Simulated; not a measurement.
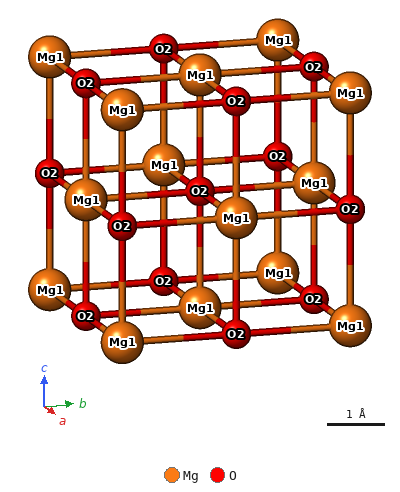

**Figure 1.** The structure as given in the input (ball-and-stick view of the cell 4 times as large as that of the calculation, set on its symmetry axes, seen slightly off an axis; atoms are numbered from 1 in the order of the input). An atom can appear more than once, as a periodic image. Near neighbours in the periodic cell (some may lie outside the picture): Mg has 6 O at 2.13 Å; O has 6 Mg at 2.13 Å.

Single-point calculation, with input and output: MgO

MgO (2 atoms in the cell), computed with DFT, PBE, PAW, plane waves, scalar-relativistic, no spin polarisation.

The structure derives from an entry of the Crystallography Open Database. It belongs to a series of runs on one base structure; here: linear mixing, beta 0.7, Kerker. Figures and captions count atoms from 1; the log counts them from 0 in places.

### Input file
```yaml
crystal:
  lattice:
    - [0.0, 2.132, 2.132]
    - [2.132, 0.0, 2.132]
    - [2.132, 2.132, 0.0]
  atoms:
    - { symbol: Mg, position: [0.0, 0.0, 0.0] }
    - { symbol: O, position: [0.5, 0.5, 0.5] }
hamiltonian:
  xc: pbe
  pseudopotentials: { kind: paw }
basis:
  ecutwfc: 420
kpoints:
  mp_grid: { grid: [9, 9, 9] }
scf:
  occupations: { method: gaussian, width: 0.02 }
  lower_state_search: "off"
  algorithm: density_mixing
  max_iter: 70
  mixing: { algorithm: anderson, ndim: 1, beta: 0.7, preconditioner: kerker }
output:
  forces: true
  stress: true
```

Machine: 2 threads of Arm Neoverse V2, 24 GiB of memory available, shared host.

Launched with:
```bash
dft run input.yaml --threads 2 --pin off --max-ram 5120MiB --backend cpu --events-out ev --progress --plain --runs-dir out
```

### What the program printed
```
Engine: dft, aarch64-unknown-linux-gnu
Pseudopotentials: kind: paw
Pseudopotential: Mg, paw, valence charge 10, recommended cutoff 420 eV (normal), Mg.paw
Pseudopotential: O, paw, valence charge 6, recommended cutoff 420 eV (normal), O.paw
Functional definition: PBE
  parameter kappa = 0.804
  parameter beta = 0.06672455060314922
  exchange = pbe_x(kappa = kappa, mu = beta*pi^2/3)
  correlation = pbe_c(beta = beta)
Crystal: 2 atoms, lattice volume = 19.382 Å³
Basis set: ecut = 420 eV, 339 PW (Γ), exchange–correlation on 48×48×48 points (8 copies of the dense FFT grid, shifted against one another)
Bands: 12, of which v1, the nominal top of the filled ones, is band 8 counted from 1 (7 counted from 0)
Symmetry: 48 space group operations
Space group: Fm-3m (ITA 225), of the structure as read, at distance tolerance 2.7e-5 Å
k-points: 35 of 729
Non-local potential: Mg, projectors of the file, l = 0: 3, l = 1: 2, l = 2: 1
Non-local potential: O, projectors of the file, l = 0: 2, l = 1: 2, l = 2: 1
PAW form: soft (Blöchl's): semilocal exchange-correlation on the pseudo side does not see the compensation charge
PAW one-centre angular grid: Mg, 110 points (default); XC on 64 Gauss nodes
PAW one-centre angular grid: O, 110 points (default); XC on 64 Gauss nodes
Initial density: superposition of atomic densities (neutral atoms: chi_scale 0, normalization atom), corrected by the library's trained network
Initial wavefunctions: pseudopotential atomic-orbital guess
Functional: x = pbe(κ = 0.804, μ = 0.2195149727645171), c = pbe(β = 0.06672455060314922)
SCF iter   1: F=—  HF=-2494.138035 eV  |F-HF|=—  |Δ(HF+E_count)|=         —  Δρ=7.85e-4  dr2=6.36e-5  ethr=1.77e-3  ⟨swp⟩=5.9  Hψ=2484  notcnv=0
SCF iter   2: F=—  HF=-2494.138497 eV  |F-HF|=—  |Δ(HF+E_count)|=   4.62e-4  Δρ=6.26e-4  dr2=4.72e-5  ethr=3.98e-7  ⟨swp⟩=2.9  Hψ=1125  notcnv=0
SCF iter   3: F=—  HF=-2494.138500 eV  |F-HF|=—  |Δ(HF+E_count)|=   2.40e-6  Δρ=1.84e-4  dr2=3.48e-6  ethr=2.95e-7  ⟨swp⟩=2.0  Hψ=558  notcnv=0
SCF iter   4: F=—  HF=-2494.138501 eV  |F-HF|=—  |Δ(HF+E_count)|=   9.59e-7  Δρ=5.25e-5  dr2=3.54e-7  ethr=2.18e-8  ⟨swp⟩=2.0  Hψ=558  notcnv=0
SCF iter   5: F=-2494.138501 eV  HF=-2494.138501 eV  |F-HF|=1.30e-8  |Δ(HF+E_count)|=   1.34e-7  Δρ=1.87e-5  dr2=3.92e-8  ethr=6.25e-10  ⟨swp⟩=4.0  Hψ=1261  notcnv=0
SCF 1 converged in 5 iterations: F = -2494.138501 eV  dr2 = 3.92e-8
  greatest PAW one-centre occupation: 1.000 electrons in one spin orbital (limit 2), on the Mg atom at site 0 (counted from 0), in its partial waves of l = 0
```

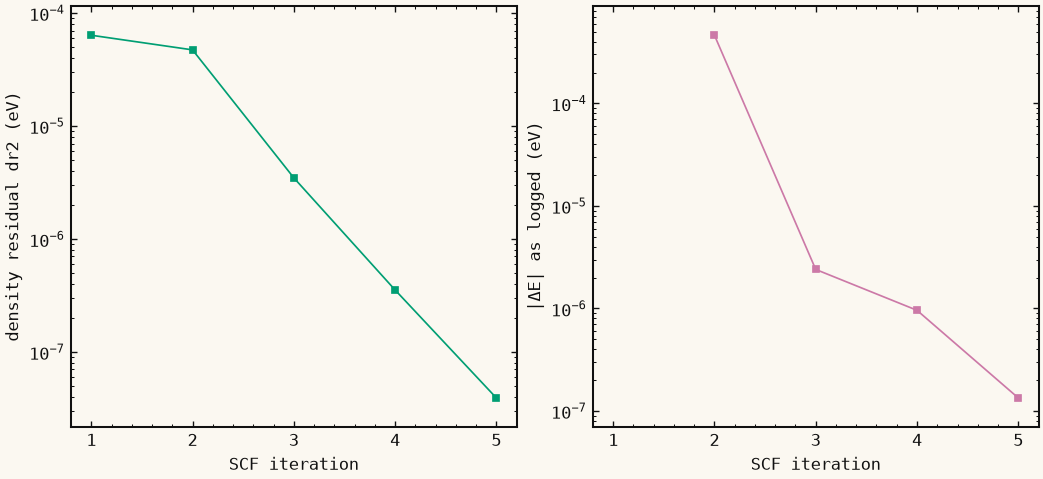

**Figure 2.** Convergence of the self-consistent field: density residual dr2 and size of the energy change against the SCF iteration. The residual falls at every step.

```
SCF converged after 5 iterations
Stability not checked: this state was not tested for a lower state beside it, because the mixer in use, unlike msr1, does not test its closes by its own steps (another_mixer; see scf.mixing.algorithm and scf.lower_state_search)
Free energy (F): -2494.138501 eV
Harris-Foulkes:  -2494.138501 eV  (|F-HF|=1.30e-8)
Internal energy: -2494.138501 eV  (E = F + TS)
E sigma→0 (E₀):  -2494.138501 eV
Fermi energy:    9.884628 eV
--- Per-component energies (eV) ---
  E_band       = -300.121679
  E_kinetic    = 254.803457
  E_local      = -1625.488079  (includes V_loc(G=0)·N_el)
  E_nonlocal   = 142.742082
  E_hartree    = 562.579144
  E_xc         = -104.958458
  E_vxc        = -134.478269  (∫ρ·V_xc dr)
  E_paw        = -450.157642  (= ΣΔE_a)
  E_vpaw       = -62.864834  (= ΣTr[D̂ρ^β])
  E_aug_tail   = 0.002451  (compensation charges beyond the density's cutoff)
  E_ewald      = -1273.661455
  E_smearing   = -0.000000  (= −TS)
  E_closure    = 0.000000  (closes the sum)
  Σ components = -2494.138501   (vs F -2494.138501, Δ=0.00e0)
--- Forces (eV/Å), atoms counted from 1 ---
  atom   1  Mg    -0.00000000     0.00000000     0.00000000
  atom   2  O      0.00000000    -0.00000000    -0.00000000
  max |Σ_I F_I| component: 1.10e-29 eV/Å
--- Stress (GPa, compression-positive) ---
       -1.053163      -0.000000       0.000000
       -0.000000      -1.053163       0.000000
        0.000000       0.000000      -1.053163
  P = ⅓ Tr σ = -1.0532 GPa (-10.532 kbar)
```

### Key numbers

```json
{"quantity": "outcome", "value": "converged"}
{"quantity": "space group (tolerance 0.01 Å)", "value": "Fm-3m (225)"}
{"quantity": "electrons treated", "value": "16"}
{"quantity": "free energy", "value": "−2494.1385 eV"}
{"quantity": "Fermi energy", "value": "9.885 eV"}
{"quantity": "pressure", "value": "−1.05 GPa"}
{"quantity": "largest force (length of the vector)", "value": "under 0.001 eV/Å"}
{"quantity": "peak memory", "value": "0.25 GiB"}
```

Time and hardware: the run behind this (2 atoms in its input) took 0.37 s of wall time on 2 threads of Arm Neoverse V2. The machine was shared, and the program was a development build.
